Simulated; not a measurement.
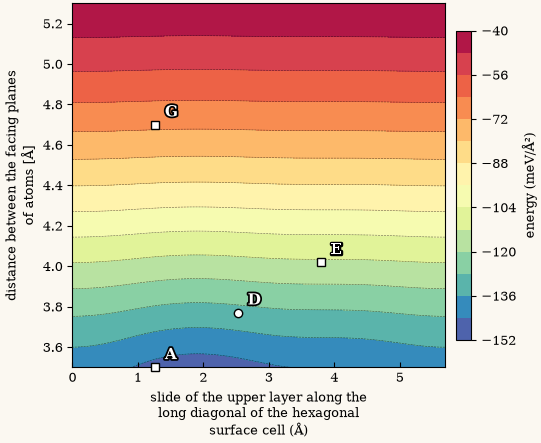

A bilayer of two Sc₂C sheets (1T type) (6 atoms in the cell). The upper layer of a bilayer is slid along a line and lifted, both layers rigid. First axis: slide of the upper layer along the long diagonal of the hexagonal surface cell, from Sc4 above Sc3. Second axis: distance between the facing planes of atoms. The scan uses a 9 × 6 grid. Points are written as (first, second). All energies are given in meV/Å² relative to the two layers apart. Computed with DFT PBE+D3(BJ), scalar-relativistic, plane waves, PAW. Settings: cutoff 420 eV, k-mesh 12×12×1, gaussian smearing 0.1 eV, no spin polarisation.

In the figure: filled contours, lettered points. Between grid points the surface is interpolated.

> What kind of point is each of D, E, G: minimum, saddle, maximum or slope?

D: on a slope; E: on a slope; G: on a slope. (In these two coordinates alone; a stationary point may lie a little off the grid point.)

> Rank the lettered points by energy, lowest first.

A (−146 meV/Å²), D (−131 meV/Å²), E (−113 meV/Å²), G (−71 meV/Å²).

Run time: the run behind this (6 atoms in its input) took 14 min of wall time on one thread of Arm Neoverse V2. Command: `dft run input.yaml --threads 1 --pin off --max-ram 3072MiB --backend cpu --events-out ev --progress --plain --runs-dir out`. The host was shared with other jobs. The program was a development build.
